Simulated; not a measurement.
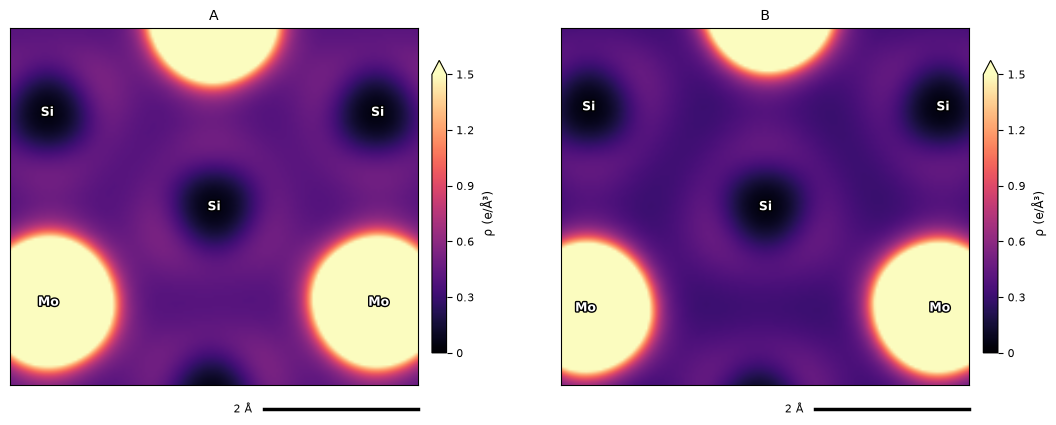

Si2Mo. The valence charge density (pseudo) of two cells that differ in size and shape, on the (001) plane of each (indices in the axes of the calculation cell), at one length scale and on one colour scale; one has 11.4 and the other 13.6 Å³ an atom.

Space group I4/mmm; computed without spin polarisation.

Level of theory: DFT PBEsol, scalar-relativistic, plane waves, PAW.

**Which panel shows the smaller cell, and what does the compression change?**

Panel A is the smaller cell, by 16 % in volume. From the larger cell to the smaller, Si–Mo goes from 2.61 to 2.47 Å, and the density at its midpoint from 0.4 to 0.51 e/Å³; the pressure goes from −5 to 48 GPa.

Time and hardware: of two timed runs behind this (PBEsol single point; inputs of 3 atoms), the shorter took 11 s of wall time and the longer 13 s, on 2 threads of Arm Neoverse V2. The hosts were shared, and the program was a development build.
